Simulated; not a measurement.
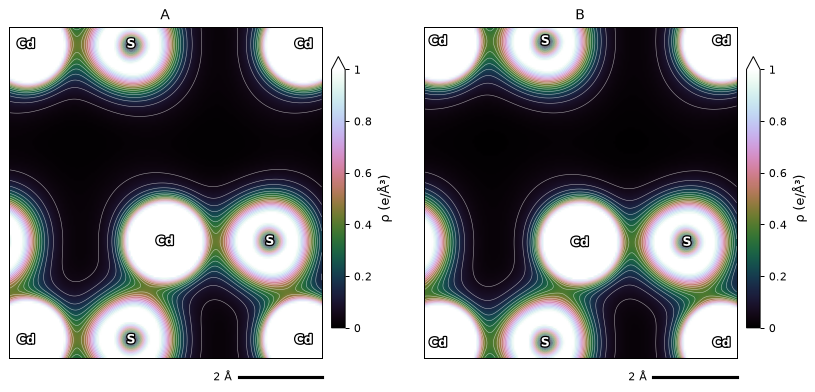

CdS. The valence charge density (pseudo) of two cells that differ in size, on the (110) plane of each (indices in the axes of the calculation cell), at one length scale and on one colour scale; one has 24.5 and the other 26.0 Å³ an atom.

Space group P6₃mc.

Level of theory: DFT PBE, scalar-relativistic, plane waves, PAW.

Core electrons are frozen (PAW), and the valence fields are smoothed inside the atomic spheres.

The larger cell:

```cif
data_structure
_symmetry_space_group_name_H-M 'P 1'
_symmetry_Int_Tables_number 1
_cell_length_a 4.1970
_cell_length_b 4.1970
_cell_length_c 6.8279
_cell_angle_alpha 90.000
_cell_angle_beta 90.000
_cell_angle_gamma 120.000
_cell_volume 104.16
loop_
_atom_site_label
_atom_site_type_symbol
_atom_site_fract_x
_atom_site_fract_y
_atom_site_fract_z
_atom_site_occupancy
Cd1 Cd 0.33333 0.66667 0.99920 1
Cd2 Cd 0.66667 0.33333 0.49920 1
S1 S 0.33333 0.66667 0.37580 1
S2 S 0.66667 0.33333 0.87580 1
```

The smaller cell: a = 4.111 Å, b = 4.111 Å, c = 6.689 Å, α = 90.00°, β = 90.00°, γ = 120.00°.

> Which is the denser cell? Describe the effect of the change.

Panel A is the smaller cell, by 6 % in volume. From the larger cell to the smaller, the shortest Cd–S contact goes from 2.57 to 2.51 Å, and the density at its midpoint from 0.39 to 0.43 e/Å³; the pressure goes from 0.0 to 3.8 GPa; the Kohn–Sham gap goes from 1.1 eV to 1.3 eV.

Wall times with 4 atoms in the input: PBE fixed-volume relaxation, 12 s; PBE single point, 70 s. They ran on one thread of Arm Neoverse V2. Launch command: `dft run input.yaml --threads 1 --pin off --max-ram 2560MiB --backend cpu --events-out ev --progress --plain --runs-dir out`. The times give a sense of scale, and aren't a controlled comparison. The hosts were shared, and the program was a development build.
